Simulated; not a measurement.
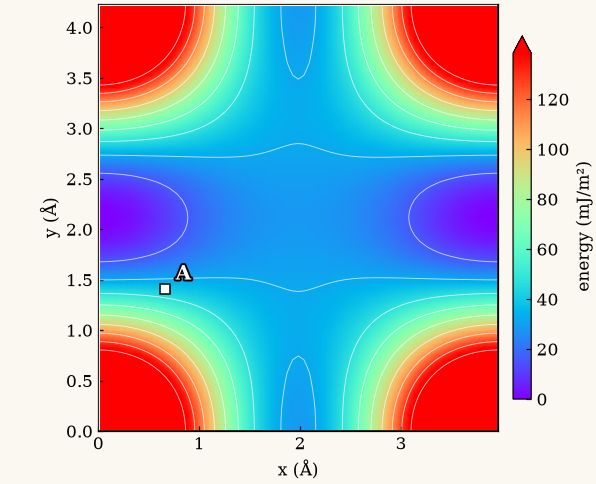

A bilayer of two GeSe sheets (8 atoms in the cell). 
- The upper layer of a bilayer is slid over the lower one; relaxed at each slide: nothing; the origin of the map has Se6 above Se3; the distance between the facing planes is held at 3.11 Å.
- Places are given modulo a cell vector. The map is drawn in real space over the plane of the slide.
- The scan uses a 6 × 6 grid; 16 points were computed and 20 follow by symmetry.
- Energies are in mJ/m², from the lowest grid point.
- At a held distance the lowest stacking need not be the one that binds best once the distance relaxes.
- Theory: DFT PBE+D3(BJ), scalar-relativistic, plane waves, PAW. Settings: cutoff 420 eV, k-mesh 7×6×1, gaussian smearing 0.05 eV, no spin polarisation.

Drawn: a smooth colour map with a few white contour lines, the outline of one cell of the plane, one colour for all values above the top of the scale, the point A. Between grid points the surface is interpolated.

Is A at rest? If not, where is it pushed?

A, at (1/6, 2/6) of the cell vectors, is not a stationary point. The computed force is 0.09 eV/Å in the plane, pointing up in the picture (components 0.007 and 0.090 eV/Å, for the cell of 16.78 Å², or 86 mJ/m² for each Å).

PAW datasets: the set soft_1.

Timing: the run behind this (8 atoms in its input) took 9 min of wall time on 2 threads of Arm Neoverse V2. Command: `dft run input.yaml --threads 2 --pin off --max-ram 6144MiB --backend cpu --events-out ev --progress --plain --runs-dir out`. The host was shared with other jobs. The program was a development build.
